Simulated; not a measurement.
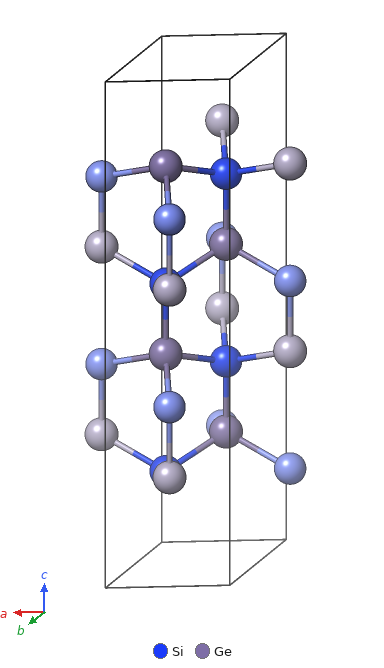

Ball-and-stick drawing of the structure, looking from a general direction. The wireframe shows the simulation cell. The bonded neighbours beyond the faces are included, in fainter colours. Cell: a = 3.904 Å, b = 3.904 Å, c = 17.402 Å, α = 90.00°, β = 90.00°, γ = 60.00°.

Notes on the structure:

- Composition: SiGe.
- Counting shared atoms by their share gives 4 Si, 4 Ge, or 8 atoms.
- By the bonds in the drawing, the coordination numbers are Si 3 to 4 (mean 3.8) and Ge 3 to 4 (mean 3.8).
- The contacts within bonding distance build SiGe layers parallel to (001).

It derives from a structure listed in the Materials Project. The crystal was then opened or pressed together across a cut. It went into a calculation with the program.

The PBEsol single point behind this (8 atoms in its input) needed 21 s of wall time on 2 threads of Arm Neoverse V1, with a peak memory of 0.58 GiB. The host was shared, so the time is rough. The program was a development build.
